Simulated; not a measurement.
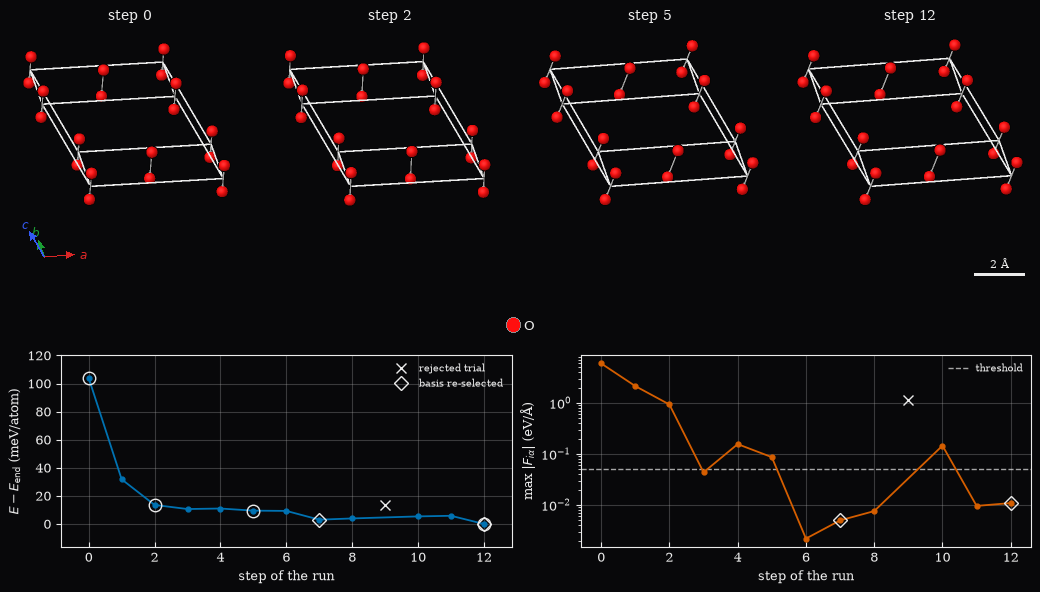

Frames of a relaxation of a crystal of O (set up in C2/m) (coarse preliminary run), marked on the history of the run. A ball-and-stick model of the conventional cell (2 times the calculation's cell), seen from a free direction. Lengths and directions refer to the drawn axes.

All numbers below come from DFT PBE+D3(BJ), scalar-relativistic, plane waves, PAW. Set-up: plane-wave cutoff 420 eV; k-point mesh 8 × 8 × 6; occupations gaussian; smearing width 0.1 eV; collinear spin; cell and atoms relaxed; force threshold 0.05 eV/Å; at most 80 steps.

**Describe the path.**

Over 9 accepted moves (12 points after the start) the energy falls by 104 meV per atom. Largest force component: 6 eV/Å at the start, 0.011 eV/Å at the end. Pressure: 11.41 GPa at the start and 0.26 GPa at the end. The line search rejected the trial step at point 9 of the run, counted from 0. The SCF was repeated twice at an unchanged geometry on a basis and grid sized afresh for the cell, which shifted the energy by 6.2 meV per atom at most. The largest moves relative to the cell, 0.16 Å, are those of O atoms. The drawn cell changes as follows: a 5.403 → 5.741 Å (+6.3 %), b 3.429 → 3.523 Å (+2.7 %), c 4.232 → 4.257 Å (+0.6 %), β 117.7° → 117.2°; the volume changes by +10.3 %. Some distances before and after: O–O 1.150 → 1.218 Å. The space group stays C2/m (No. 12). Energy changes below include the shifts from bases selected anew. From step 0 to 2: O atoms move most (0.03 Å), volume +1.4 %, energy −90.4 meV per atom. From step 2 to 5: O atoms move most (0.18 Å), volume +4.0 %, energy −4.1 meV per atom. From step 5 to 12: volume +4.6 %, energy −9.5 meV per atom.

```tsv
step	E − E(0), meV/atom	largest force component, eV/Å	pressure, GPa	volume, Å³/atom	note
0	0.00	5.9627	11.41	17.360	
1	-72.13	2.1458	-4.10	18.244	
2	-90.38	0.9337	2.39	17.599	
3	-93.31	0.0437	0.38	17.848	
4	-92.94	0.1561	0.01	18.022	
5	-94.45	0.0866	0.13	18.309	
6	-94.64	0.0022	-0.01	18.291	
7	-100.88	0.0050	0.51	18.291	same geometry, new basis
8	-100.01	0.0076	0.28	18.736	
9	-90.41	1.1598	-2.15	19.164	rejected
10	-98.55	0.1456	0.36	19.029	
11	-98.11	0.0096	0.03	19.143	
12	-103.95	0.0109	0.26	19.143	same geometry, new basis
```

Timing: a run of the PBE+D3(BJ) cell relaxation behind this (2 atoms in its input) took 39 s of wall time on one thread of Intel Xeon 6975P-C (Granite Rapids), with a peak memory of 0.41 GiB. Launch command: `dft run input.yaml --threads 1 --pin off --max-ram 2560MiB --backend cpu --events-out ev --progress --plain --runs-dir out`. The host was shared with other jobs. The program was a development build.
